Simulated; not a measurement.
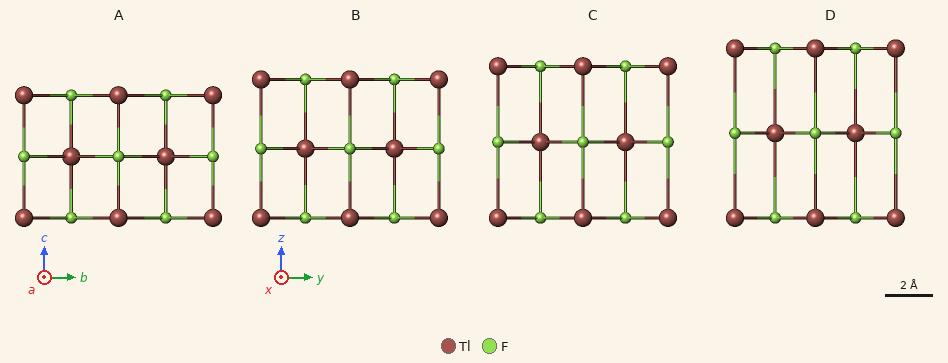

A scan of a crystal of TlF (I4/mmm) along one coordinate. x, y and z are the Cartesian axes of the input. The picture is a ball-and-stick view of the conventional cell (2 times the calculation's cell), repeated 2 × 2 × 1 with one cell outlined, seen along the a axis. Lengths and directions refer to the drawn axes.

These are results of DFT LDA, scalar-relativistic, plane waves, PAW, not measurements. Set-up: plane-wave cutoff 420 eV; k-point mesh 12 × 12 × 12; occupations gaussian; smearing width 0.05 eV; no spin polarisation. Energies (free energies at the smearing named) are counted from the cell as listed in its source, which wasn't relaxed.

### What is being scanned?

The ratio of the cell's length along z to its lengths across, counted as 1 for the reference, is changed at fixed volume (a c/a path), with the atoms kept at their fractional coordinates. In the frames the relative ratio is 0.80 (A), 0.96 (B), 1.10 (C), 1.30 (D). Their energies are −8.8 meV/atom, −9.8 meV/atom, 37.9 meV/atom, 187.2 meV/atom.

Run times: 9 of the runs behind this (LDA single point; inputs of 2 atoms) took 3.9 to 5.6 s of wall time each (median 4.3 s), on one thread of Arm Neoverse V2. Launch command: `dft run input.yaml --threads 1 --pin off --max-ram 2560MiB --backend cpu --events-out ev --progress --plain --runs-dir out`. The hosts were shared, and the program was a development build.
